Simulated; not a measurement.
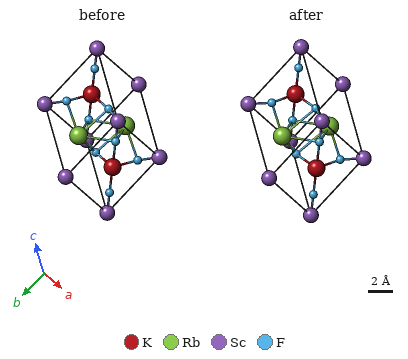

The structure of solid KRb2ScF6 (built on the database type) (coarse preliminary run) before (left) and after (right) a relaxation, at one scale.

The picture is a ball-and-stick view of the cell of the calculation, seen from a free direction.

Case: structure reported for this formula (I4/m, No. 87).

All numbers below come from an electronic-structure code, DFT PBE, scalar-relativistic, plane waves, PAW. Settings: plane-wave cutoff 420 eV; k-point mesh 4 × 4 × 4; occupations gaussian; smearing width 0.1 eV; no spin polarisation; cell and atoms relaxed; force threshold 0.04 eV/Å; at most 70 steps.

> What changed between the two?

The largest moves relative to the cell, 0.30 Å, are those of F atoms. Rb and Sc and K stay in place. The drawn cell changes as follows: a = b = c 6.371 → 6.475 Å (+1.6 %), α 120.0° → 120.6°, β 120.0° → 120.6°, γ 89.9° → 88.9°; the volume changes by +4.0 %. Some distances before and after: F–Rb 3.349 → 3.627 Å, F–Rb 3.052 → 2.917 Å, F–K 2.534 → 2.614 Å, F–K 2.515 → 2.584 Å. Among the angles between lasting bonds that change: K–F–Sc 169.1° → 154.1°, Rb–F–Rb 95.2° → 104.8°, Rb–F–Sc 99.2° → 104.5°. The space group stays I4/m (No. 87). The energy falls by 17.0 meV per atom in 5 accepted moves (6 points after the start). Largest force component: 0.52 eV/Å at the start, 0.0038 eV/Å at the end. Pressure: 3.27 GPa at the start and 0.25 GPa at the end. At 1 point the geometry stayed and the basis and grid were re-selected for the new cell (energy shift of 2.3 meV per atom at most each time). Cost: 55 s on 1 thread of Arm Neoverse V2 (shared host), peak memory 0.49 GiB.
